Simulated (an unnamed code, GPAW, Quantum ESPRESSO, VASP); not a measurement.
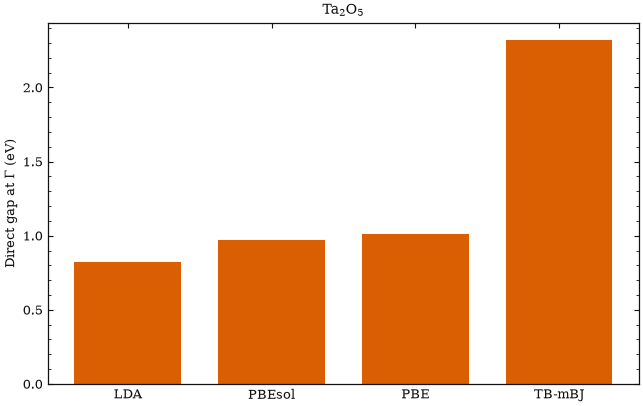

Direct gap at Γ, by several methods on one cell of Ta₂O₅, space group Pmmm (No. 47), 7 atoms in the cell; a = 3.68 Å, b = 3.90 Å, c = 6.22 Å, α = 90.00°, β = 90.00°, γ = 90.00°. All runs are without spin-orbit coupling and carry no moments. The cell is at 9 GPa in PBE. The smallest gap is indirect or lies off these points.

How do the methods rank at Γ?

Answer. From low to high: LDA 0.82, PBEsol 0.97, PBE 1.01, TB-mBJ 2.32 eV. Too close to rank are PBEsol against PBE (different programs, potentials and cutoffs).

| method | program | Γ (eV) |
| --- | --- | --- |
| LDA | VASP | 0.82 |
| PBEsol | Quantum ESPRESSO | 0.97 |
| PBE | unnamed code | 1.01 |
| TB-mBJ | GPAW | 2.32 |

Settings. LDA: VASP PAW LDA potentials, release 64 (Ta_pv, O), 5×5×4 k mesh, 520 eV cutoff, Gaussian smearing of 0.02 eV (VASP 6.6.1). PBEsol: GBRV 1.5 PBEsol, 7×7×5 k mesh, 762 eV cutoff, Fermi-Dirac smearing of 0.05 eV (Quantum ESPRESSO 7.5). PBE: unnamed-code PAW, 7×7×5 k mesh, 420 eV cutoff, Fermi-Dirac smearing of 0.05 eV (unnamed code). TB-mBJ: GPAW PAW data sets for LDA (gpaw-data 1.2.1), 6×6×4 k mesh, 800 eV cutoff, Fermi-Dirac smearing of 0.05 eV (GPAW 26.7.0).

Runs that lie over 0.07 eV from the median of the programs for their method weren't drawn. The runs come from different programs and meshes, which adds differences of its own. Spin-orbit coupling is left out, which matters for Ta. LDA, GGA and most meta-GGA functionals understate gaps. TB-mBJ: the PAW data sets were made with another functional. TB-mBJ: this is a model potential built to give gaps, with no total energy. Over all k points computed the smallest gap is 0.32 eV in LDA, 0.33 eV in PBEsol, 0.36 eV in PBE and 1.19 eV in TB-mBJ, and a mesh with an odd division can miss a smaller one.

Run times:

- unnamed code: 3 s of wall time on 4 threads of an Arm Neoverse V1, started by `dft run input.yaml --threads 4 --pin off --max-ram 11264MiB --backend cpu --events-out ev --progress --plain --runs-dir out`.

Each run was timed once on a shared host, so it is rough. A time includes anything else that the run computed. The unnamed code was a development build.
